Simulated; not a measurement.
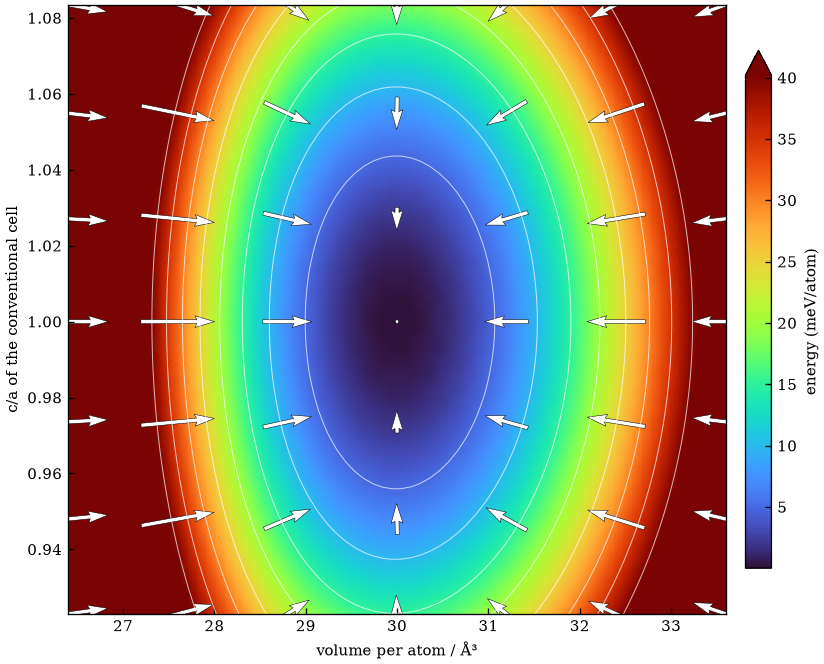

Energy landscape of GaSb (F-43m, No. 216; 2 atoms in the cell). The energy is mapped over volume and the cell's shape. Coordinates scanned: (1) volume per atom; (2) c/a of the conventional cell. Nothing is relaxed (symmetry fixes all fractional coordinates). Grid: 7 × 7 points. Points are written as (first, second). Energies: meV/atom, counted from the lowest grid point. 22 points of the grid have a gap on the k-mesh. These are results of DFT PBE, scalar-relativistic, plane waves, PAW, not measurements. Settings: cutoff 420 eV, k-mesh 14×14×14, gaussian smearing 0.15 eV, no spin polarisation.

In the figure: a smooth colour map with a few white contour lines, arrows along the force (downhill), their lengths compressed, one colour for all values above the top of the scale. Between grid points the surface is interpolated. 

**What does the map say about the system?**

The lowest grid point is at (30.0 Å³, 1.000). It is the only kind of minimum in the scanned range. The highest grid point, (26.4 Å³, 1.083), lies 94 meV/atom above the lowest. Round the minimum the two coordinates are nearly uncoupled.

The whole map (49 points run) took 8.7 min on 1 thread of Intel(R) Xeon(R) 6975P-C (Granite Rapids) (shared host).

PAW datasets: the set soft_1.
